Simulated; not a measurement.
A series of calculations on SiC and related structures

## 1. Relaxation

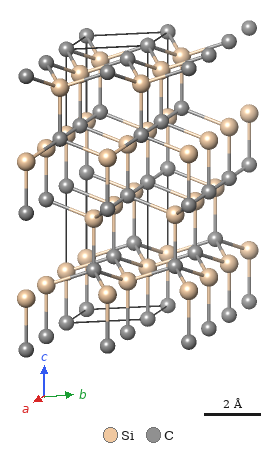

Solid SiC (set up in P6_3mc), before the relaxation. The picture is a ball-and-stick view of the cell of the calculation, repeated 3 × 2 × 1 with one cell outlined, seen slightly off an axis.

These are results of an electronic-structure code, DFT PBE, scalar-relativistic, plane waves, PAW, not measurements.

Input file:
```yaml
crystal:
  lattice:
    - [3.0756941497, 0.0, 0.0]
    - [-1.5378470748, 2.6636292679, 0.0]
    - [0.0, 0.0, 10.07064648]
  atoms:
    - { symbol: Si, position: [0.66666667, 0.33333333, 0.93784198] }
    - { symbol: Si, position: [0.33333333, 0.66666667, 0.43784198] }
    - { symbol: Si, position: [0.0, 0.0, 0.68789438] }
    - { symbol: Si, position: [0.0, 0.0, 0.18789438] }
    - { symbol: C, position: [0.66666667, 0.33333333, 0.74980259] }
    - { symbol: C, position: [0.33333333, 0.66666667, 0.24980259] }
    - { symbol: C, position: [0.0, 0.0, 0.50046005] }
    - { symbol: C, position: [0.0, 0.0, 0.00046005] }
basis:
  ecutwfc: 420
kpoints:
  mp_grid: { grid: [12, 12, 4] }
hamiltonian:
  xc: pbe
scf:
  occupations: { method: gaussian, width: 0.02 }
output:
  forces: true
  stress: true
  eigenvalues: true
relax:
  adjacent_minimum: "off"
  f_tol: 0.005
  max_steps: 80
  cell: { stress_tol: 0.05 }
```

Launched with:
```bash
dft run input.yaml --threads 4 --pin off --max-ram 10240MiB --backend cpu --events-out ev --progress --plain --runs-dir out
```

Where does the relaxation end?

Answer. No atom moves by more than 0.005 Å relative to the cell. The drawn cell changes as follows: a = b 3.076 → 3.094 Å (+0.6 %), c 10.071 → 10.129 Å (+0.6 %); the volume changes by +1.8 %. Among the contacts that change: Si3–C5 1.882 → 1.893 Å, Si1–C8 1.884 → 1.896 Å, Si1–C5 1.894 → 1.905 Å. The space group stays P6_3mc (No. 186). Over 5 accepted moves (7 points after the start) the energy falls by 2.2 meV per atom. Largest force component: 0.0062 eV/Å at the start, 0.00011 eV/Å at the end. Pressure: 3.92 GPa at the start and 0.00 GPa at the end. The SCF was repeated twice at an unchanged geometry on a basis and grid sized afresh for the cell, which shifted the energy by 0.4 meV per atom at most. The run took 6.9 s on 4 threads of AMD EPYC 9R45 96-Core Processor (Zen 5), with other jobs on the host, peak memory 0.49 GiB.

## 2. Relaxation

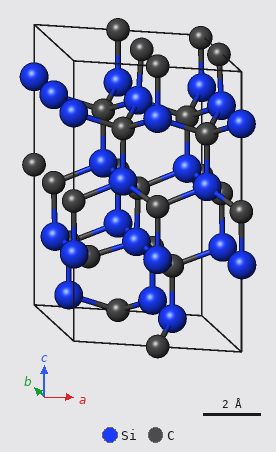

Starting structure of a defect cell of composition Si15C16 (cell charge −3). Style: ball-and-stick. Shown: the cell of the calculation, slightly off an axis.

Case: Si vacancy (site b), charge -3, atoms relaxed at the host's cell.

Method: DFT PBE, scalar-relativistic, plane waves, PAW.

(plane-wave cutoff 420 eV; k-point mesh 2 × 2 × 2; occupations gaussian; smearing width 0.01 eV; collinear spin; atoms relaxed in a fixed cell; force threshold 0.025 eV/Å; at most 45 steps)

```
Si C
1.0
     6.18824    0.00000    0.00000
    -3.09412   -5.35917    0.00000
     0.00000    0.00000  -10.12934
Si C
15 16
Cartesian
  3.0941 -1.7869 -0.6412
  -1.5475 -4.4657 -0.6412
  1.5475 -4.4657 -0.6412
  4.6477 -0.8970 -5.6876
  1.5405 -0.8970 -5.6876
  3.0941 -3.5728 -5.6926
  0.0000 -3.5652 -5.6876
  -1.5023 -2.6538 -3.1353
  1.5023 -2.6538 -3.1353
  0.0000 -0.0517 -3.1353
  0.0000 -5.3592 -3.1430
  4.6322 -2.6848 -8.2464
  1.5561 -2.6848 -8.2464
  3.0941 -5.3488 -8.2464
  0.0000 -5.3592 -8.2400
  0.0000 -1.7864 -2.6847
  3.0941 -1.7871 -2.5438
  -1.5477 -4.4656 -2.5438
  1.5477 -4.4656 -2.5438
  4.6398 -0.8924 -7.5979
  1.5484 -0.8924 -7.5979
  3.0941 -3.5728 -7.5497
  0.0000 -3.5744 -7.5979
  3.0941 -5.3429 -5.0689
  0.0000 -5.3592 -5.0561
  4.6271 -2.6877 -5.0689
  1.5612 -2.6877 -5.0689
  3.0941 -5.2197 -10.0753
  0.0000 -5.3592 -0.0033
  4.5204 -2.7493 -10.0753
  1.6678 -2.7493 -10.0753
```

> What does the optimiser find from here?

The energy falls by 0.122 eV per cell of the calculation in 3 accepted moves (4 points after the start). The largest force component goes from 0.81 to 0.012 eV/Å. 1 step only repeated the SCF at the same geometry. The largest moves, 0.041 Å, are those of Si1, Si2 and Si3. Si3 goes along [2 −2 −3]. Largest moves by element: Si 0.041 Å, C 0.039 Å. The lattice vectors keep their values. Among the contacts that change: Si1–C17 1.903 → 1.927 Å, Si12–C30 1.833 → 1.815 Å, Si1–C30 1.856 → 1.842 Å, Si1–C29 1.897 → 1.911 Å. Among the angles between lasting bonds that change: C30–Si1–C31 100.4° → 104.6°. The run took 8.8 s on 4 threads of AMD EPYC 9R45 96-Core Processor (Zen 5), on a shared host, peak memory 1.1 GiB.

History of the run:

| step | E − E(0), meV/atom | largest force component, eV/Å | note |
| --- | --- | --- | --- |
| 0 | 0.00 | 0.8087 |  |
| 1 | -3.38 | 0.2791 |  |
| 2 | -3.90 | 0.0957 |  |
| 3 | -3.94 | 0.0121 |  |
| 4 | -3.94 | 0.0120 | same geometry, SCF repeated |

Limits of the set-up: the k-point mesh may be coarse for a cell with partly filled bands; the periodic images lie only 6.2 Å apart, so the values are limited by the cell's size; the cell is charged, on a uniform background, and energies carry no finite-size correction.

## 3. Defect

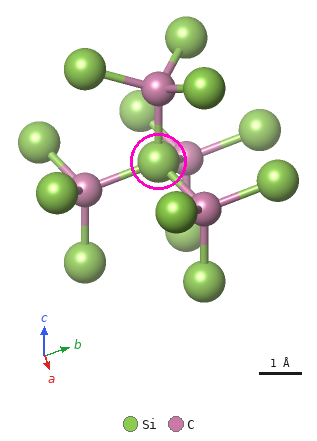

Perfect SiC. Style: ball-and-stick. Shown: the atoms within 3.3 Å of one point, from a free direction.

Method: DFT PBE, scalar-relativistic, plane waves, PAW. Set-up: plane-wave cutoff 420 eV; k-point mesh 2 × 2 × 2; occupations gaussian; smearing width 0.01 eV; collinear spin. The cell is small and the k-mesh coarse, so the numbers are rough. A uniform background neutralises the charged cell. The axes drawn are those of the host's conventional cell.

A silicon atom is taken out (a vacancy) at the ringed place, in charge state −1. The supercell has 32 sites, and the atoms are relaxed at the host's cell.

How do the neighbours respond?

Answer. Around the empty Si site the host had 4 C at 1.90 Å; after relaxation the nearest atoms are 4 C at 2.05 to 2.09 Å. Of the host's atoms, a carbon atom moves furthest from its site, by 0.20 Å.

The relaxed defect, seen from the same direction:

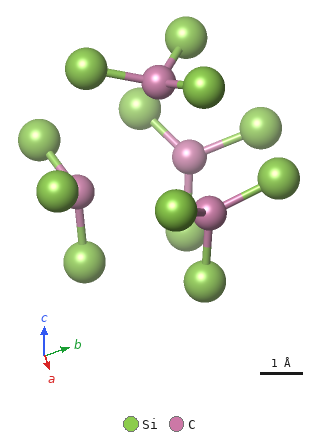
